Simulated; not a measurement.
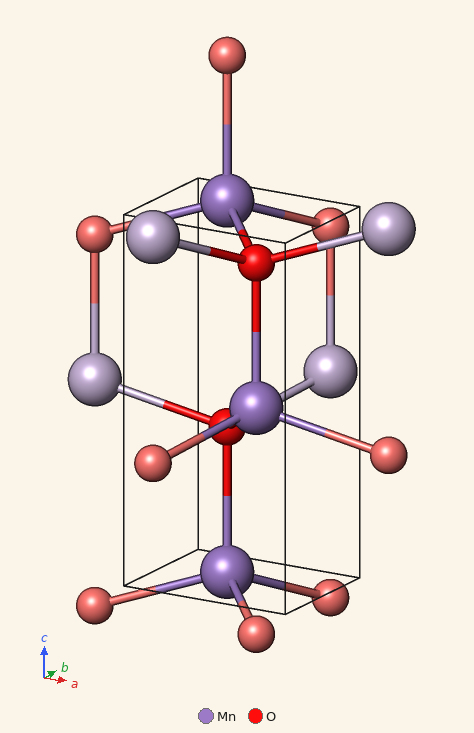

Crystal structure, ball-and-stick style, seen slightly off an axis. Atoms at the boundary of the conventional unit cell (the box) are drawn once for each face, edge or corner they touch. Bonded atoms from the next cells complete the picture, in fainter colours. Cell: a = 3.40 Å, b = 3.40 Å, c = 5.30 Å, α = 90.00°, β = 90.00°, γ = 120.00°.

The structure comes from a structure as deposited in the Crystallography Open Database. Earlier steps of the study may have refined or changed the cell and positions. It went into a calculation with the program.

What structure is drawn here?

Formula: MnO. The atoms follow space group P6_3mc (No. 186); the Bravais lattice is primitive hexagonal. Structure type: wurtzite. Counting shared atoms by their share gives 2 Mn, 2 O, or 4 atoms. The coordination shell of Mn holds four O in a tetrahedral arrangement at about 2.0 Å. The coordination shell of O holds four Mn in a tetrahedral arrangement at about 2.0 Å. The bonds build a three-dimensional framework.

Results below were computed with DFT PBE, scalar-relativistic, plane waves, PAW; the settings were 420 eV cutoff, k-grid 10×10×6, Gaussian smearing of 0.05 eV, collinear spins.

Which atoms carry magnetic moments in this run, and how do they order?

The state reached is antiferromagnetic. Sizes: Mn 3.8 μB; net moment 0.0 μB in the run's cell of 4 atoms.

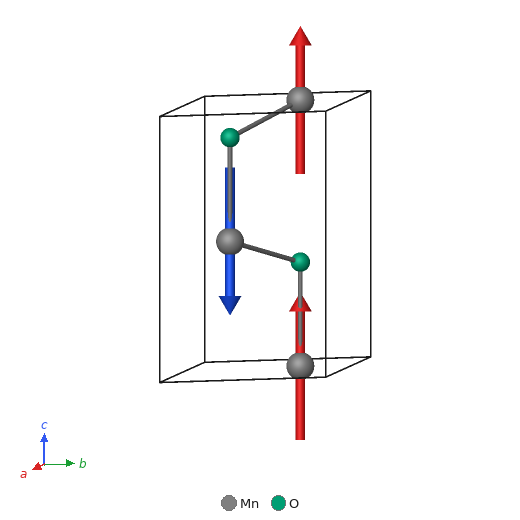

Site moments above 0.25 μB as arrows, small induced ones on non-metal atoms left out (red along the largest or up, blue against, purple across). The run's cell of 4 atoms is drawn, so axes and origin can differ from the first picture.

Metal or not?

No gap: in this calculation bands cross the Fermi level.

Is this the optimised geometry for these settings?

No. The largest force is 0.54 eV/Å. The pressure is 0.0 GPa, close to zero. The stress isn't hydrostatic: its largest component is 3.9 GPa in size.

Timing: the run behind this (4 atoms in its input, 2 SCF iterations) needed 7.9 min of wall time on 4 threads of Intel Xeon Platinum 8259CL (Skylake/Cascade Lake), with a peak memory of 2.7 GiB. The command was `dft run input.yaml --threads 4 --pin off --max-ram 9216MiB --backend cpu --events-out ev --progress --plain --runs-dir out`. The host was shared with other jobs. The program was a development build.
